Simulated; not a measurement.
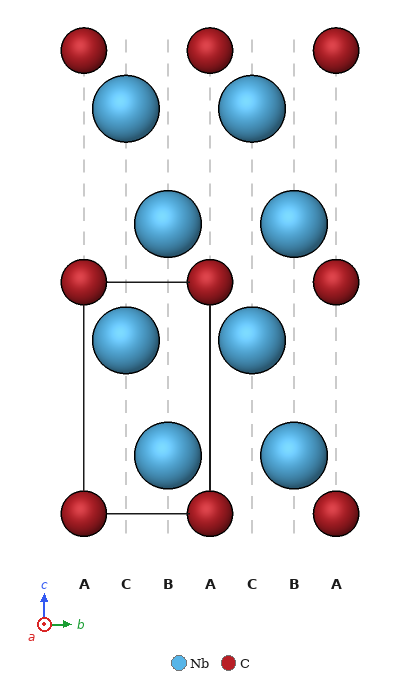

Projection along an edge of the hexagonal mesh, stacking direction c upwards. The dashed lines mark the three columns A (0, 0), B (1/3, 2/3) and C (2/3, 1/3). The sequence starts with the first layer at or above the cell's origin.

System Nb₂C; source of the atomic positions: the geometry relaxed at a target pressure of 4 GPa with DFT PBEsol, scalar-relativistic, plane waves, PAW.

**Give the sequence of layers in one repeat, with element and column.**

C(A) – Nb(B) – Nb(C) (three layers in 4.92 Å).

Heights of the layers:

```csv
layer,atoms (column),height (Å),to next (Å)
1,C(A),0.00,1.24
2,Nb(B),1.24,2.45
3,Nb(C),3.68,1.24
```

The run behind this (3 atoms in its input) took 80 s on one thread (processor not recorded). The program was a development build.
